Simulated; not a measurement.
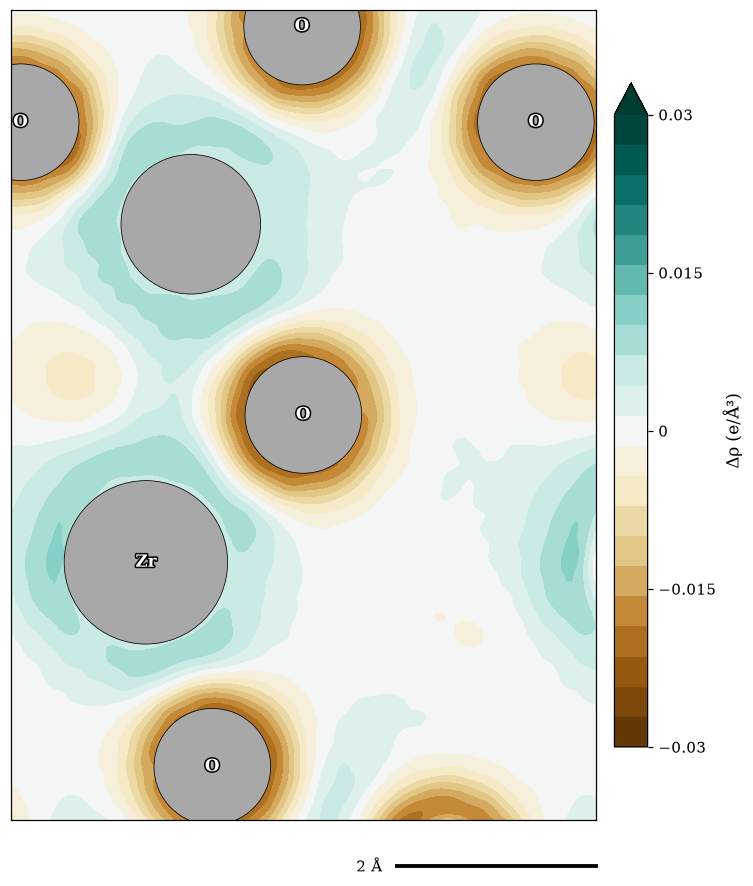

ZrO₂. Difference of the valence pseudo-densities of two functionals at the same geometry, on the (011) plane of the calculation cell: one of PBE and r2SCAN less the other.

Space group P2₁/c.

Both computed with an electronic-structure code (plane waves, PAW), on the same k-point mesh. Grey discs cover the atomic cores.

```
Zr O
1.0
     5.18969    0.00000   -0.02445
     0.00000    5.24190    0.00000
    -0.87947    0.00000    5.30581
Zr O
4 8
Direct
  0.27577 0.04377 0.21002
  0.72423 0.54377 0.28998
  0.72423 0.95623 0.78998
  0.27577 0.45623 0.71002
  0.45096 0.75672 0.47555
  0.54904 0.25672 0.02445
  0.54904 0.24328 0.52445
  0.45096 0.74328 0.97555
  0.06498 0.32632 0.35004
  0.93502 0.82632 0.14996
  0.93502 0.67368 0.64996
  0.06498 0.17368 0.85004
```

Question: Which was subtracted from which, and what does the map show?

Answer: It is PBE less r2SCAN. Against r2SCAN, PBE gives more density around Zr (+0.006 e/Å³ on average at 1.2 Å from the nucleus), less density around O (−0.015 e/Å³ on average at 0.7 Å from the nucleus) and a change of +0.006 e/Å³ at the midpoint of Zr–O.

Wall-clock times with 12 atoms in the input: r2SCAN single point, 2.5 min on 4 threads of Intel Xeon at 2.5 GHz (Skylake/Cascade Lake); PBE cell relaxation, 7.5 min on 2 threads of AMD EPYC 7571. Each time covers all that its run computed. The hosts were shared, and the program was a development build.
